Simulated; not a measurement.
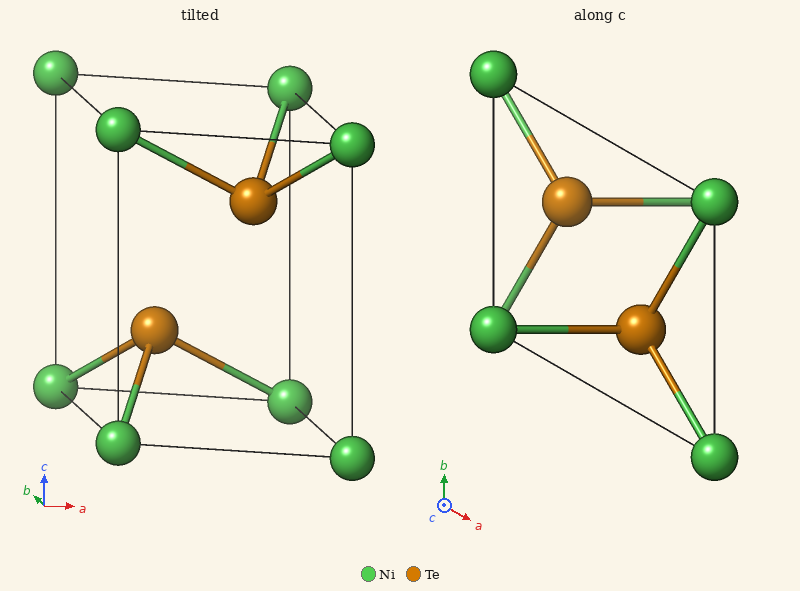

Drawn in the ball-and-stick manner and seen slightly off an axis and along the c axis. The parallelepiped is the conventional unit cell. Cell: a = 3.84 Å, b = 3.84 Å, c = 5.12 Å, α = 90.00°, β = 90.00°, γ = 120.00°.

The model was built from a structure as deposited in the Crystallography Open Database. Earlier steps of the study may have refined or changed the cell and positions. An electronic-structure calculation with the program was run on it.

Summary of the structure:

Answer. It has the composition NiTe₂. Space group P-3m1 (No. 164), lattice primitive hexagonal. Type of structure: cadmium iodide (CdI₂, 1T) type. Counting shared atoms by their share gives 1 Ni, 2 Te, or 3 atoms. Around each Ni lie six Te in a distorted octahedral arrangement at about 2.6 Å. Te is linked to three Ni in a trigonal pyramidal arrangement at about 2.6 Å. The contacts within bonding distance build NiTe2 layers parallel to (001).

The numbers come from DFT PBE+D3(BJ), scalar-relativistic, plane waves, PAW, using plane waves up to 420 eV, the zone sampled with 12×12×8 points, Gaussian smearing of 0.1 eV, no spin polarisation (a spin-restricted run, not always the ground state).

Does it come out as a metal, or with a gap?

Answer. No gap: in this calculation bands cross the Fermi level.

What net charge does each kind of atom have (Bader)?

Answer. Ni -0.02 e; Te +0.01 e.

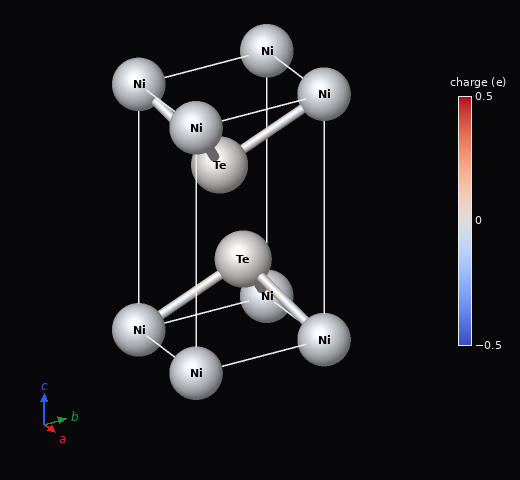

The atoms coloured by those charges. The run's cell of 3 atoms is drawn.

Does the calculation find this structure at rest?

Answer. Yes. All forces vanish to within 0.01 eV/Å. The pressure is 0.0 GPa, close to zero.

Cost: a run of the PBE+D3(BJ) single point behind this (3 atoms in its input) took 68 s on one thread of Arm Neoverse V1. Launch command: `dft run input.yaml --threads 1 --pin off --max-ram 2560MiB --backend cpu --events-out ev --progress --plain --runs-dir out`. The host was shared, and the program was a development build.
